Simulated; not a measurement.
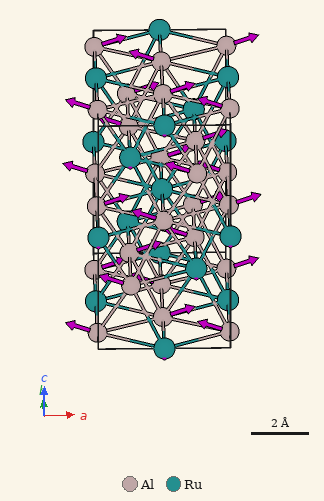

Phonons of crystalline Al$_{2}$Ru, at the zone centre. The optical levels lie at 133, 180, 207, 224, 242, 244 (×2), 267, 297, 348, 354, 380, 391, 414, 470 cm⁻¹. One mode is drawn. The purple arrows are the displacements of the atoms (eigenvector over the root of the mass), of arbitrary overall length and sign. A ball-and-stick model of the conventional cell (4 times the calculation's cell), seen from a free direction. Lengths and directions refer to the drawn axes.

Computed with DFT PBEsol, scalar-relativistic, plane waves, PAW. Set-up: plane-wave cutoff 420 eV; k-point mesh 10 × 10 × 10; occupations gaussian; smearing width 0.03 eV; no spin polarisation.

Frequencies are those without the non-analytic (LO–TO) term.

**To which level does it belong?**

The level at 391 cm⁻¹. This is the B₁u mode, optical level 12 of 14, counted from below, infrared-active by symmetry. The kinetic energy is shared as Al 94 %, Ru 6 %.

The PBEsol phonon run behind this needed 5.2 min of wall time on 2 threads of Intel Xeon 6975P-C (Granite Rapids), with a peak memory of 1.2 GiB. The host was shared with other jobs. The program was a development build.
